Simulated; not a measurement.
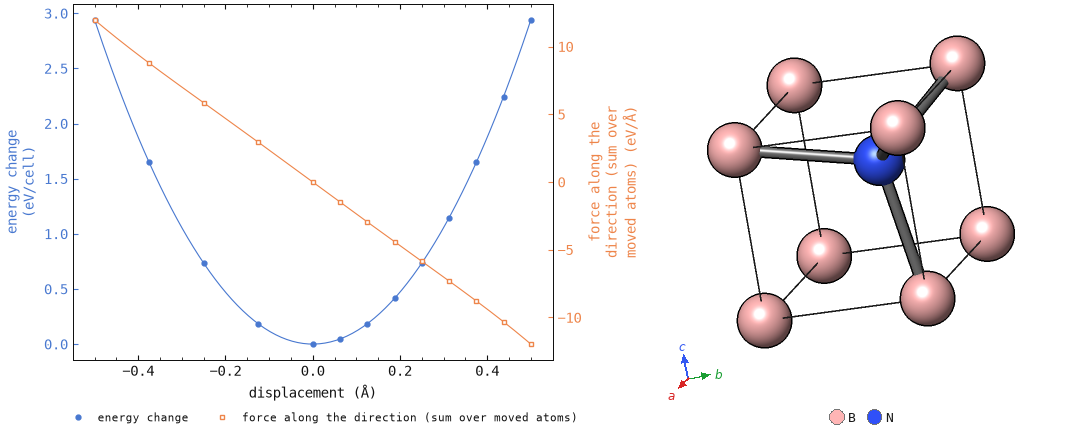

Energy change and force along the direction (sum over moved atoms) against displacement for BN, space group F-43m (No. 216). The cell is drawn beside the plot.

The points at displacement −0.375, −0.125, 0.25 and 0.5 follow from computed ones by symmetry.

The energy rises on both sides of the starting structure, which is therefore a minimum along this path. The energy change is 2.94 eV/cell at displacement −0.5000 Å and 2.94 eV/cell at 0.5000 Å; the lowest computed point is at displacement 0.0000 Å (0.00 eV/cell), and no other minimum shows. The force along the direction (sum over moved atoms) falls from 12.0 eV/Å at displacement −0.5000 Å to −12.0 eV/Å at 0.5000 Å, and changes sign near 0.00 Å. The harmonic force constant k (E = k x²/2 near the start) is 23.6 eV/Å².

Calculation: all atoms of one element of a crystal moved along a line, all else fixed, by plane-wave density functional theory with PAW datasets, free energies less that of the undisturbed cell; scalar-relativistic. Level: r2SCAN, no spin polarisation.

- wave cutoff: 500 eV
- k mesh: 12×12×12
- occupations: Gaussian
- smearing width: 0.05 eV
- k shift: (0, 0, 0) (mesh steps)
- start: as given
- moved element: N
- direction: (0.7071, 0.7071, 0) (Cartesian unit vector)

Structure:
```xyz
2
Lattice="0.0000 1.8130 1.8130 1.8130 0.0000 1.8130 1.8130 1.8130 0.0000" Properties=species:S:1:pos:R:3 pbc="T T T"
B     0.0000    0.0000    0.0000
N     2.7195    2.7195    2.7195
```

Note: reference crystal is not relaxed.

Time and hardware: 9 of the runs behind this (r2SCAN single point; inputs of 2 atoms) took 7.2 to 35 s of wall time each (median 29 s), on one thread of AMD EPYC (Zen 3). Launch command: `dft run input.yaml --threads 1 --pin off --max-ram 2560MiB --backend cpu --events-out ev --progress --plain --runs-dir out`. The hosts were shared with other jobs. The program was a development build.
